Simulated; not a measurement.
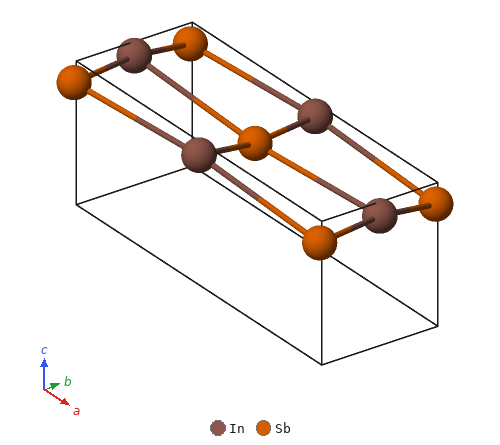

The image is a ball-and-stick drawing of a crystal, viewed slightly off an axis. The conventional unit cell is drawn as a box.

Unit-cell dimensions: a = 6.652 Å, b = 6.159 Å, c = 3.161 Å, α = 90.00°, β = 118.37°, γ = 90.00°.

The bonds drawn are In–In up to 3.55 Å, In–Sb up to 3.65 Å, Sb–Sb up to 3.22 Å (cut-off distances).

Q: Work out the formula from the picture.

A: InSb. The cell holds 2 In, 2 Sb, counting shared atoms by their share.

Q: What are the crystal system and the lattice centring?

A: Base-centred monoclinic.

Q: What is the Hermann-Mauguin symbol of the space group?

A: Cm (No. 8), with In on 2a and Sb on 2a.

The cell started as a structure listed in the Materials Project. Earlier steps of the study may have refined or changed the cell and positions. It was set up as input for a calculation with the program.

Time and hardware: the LDA single point behind this (2 atoms in its input) lasted 0.06 s of wall time on one thread (processor not recorded). The program was a development build.
